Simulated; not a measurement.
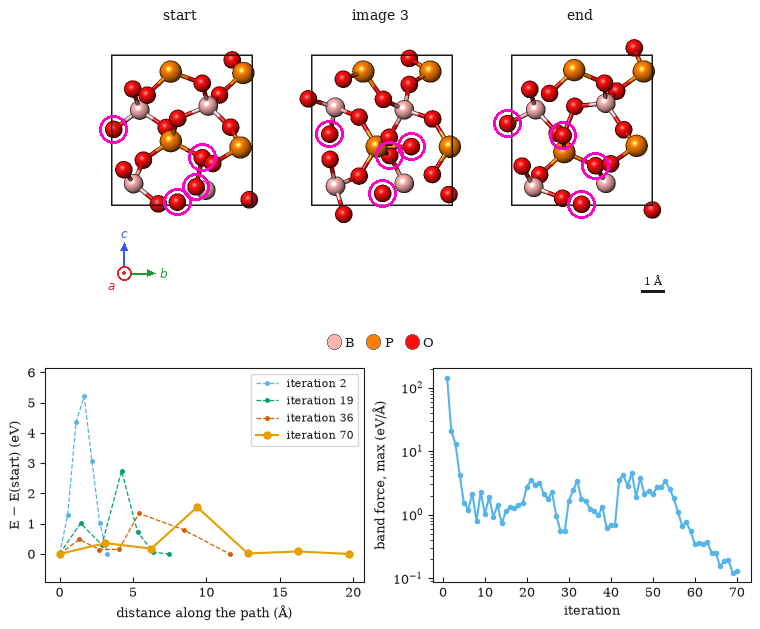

NEB run on a defect cell of composition B$_{4}$P$_{4}$O$_{17}$ (25 atoms in the cell). Images are numbered from 0 (start) to 6 (end). The plot follows the band through its iterations. A ball-and-stick model of the simulation cell (origin moved), seen along the a axis. The atoms that move most are ringed. Bonds to atoms that aren't drawn are left out.

Theory: DFT PBE, scalar-relativistic, plane waves, PAW. Settings: plane-wave cutoff 420 eV; k-point mesh 2 × 2 × 2; Gaussian smearing 0.02 eV; 5 movable images; climbing image.

> Did the band converge, and can the barrier be trusted?

The result isn't final. The band hadn't converged when the run stopped after 70 iterations. The largest component of the band force went from 140 to 0.13 eV/Å. The barrier read from it is provisional, though the highest image hardly moved in the last two iterations. The first iteration put the highest image at 26.80 eV. The two ends have the same energy, and the highest point, image 3, lies 1.55 eV above the start. The profile has 3 maxima (images 1, 3, 5) with a dip at image 2, 4 (+0.18 eV, +0.02 eV), which on an unconverged band is provisional.

Limits of the set-up: the periodic images lie only 6.3 Å apart, so the values are limited by the cell's size.

The run took 7.7 min on 4 threads of AMD EPYC 9R45 96-Core Processor (Zen 5), on a shared host, peak memory 1.3 GiB.
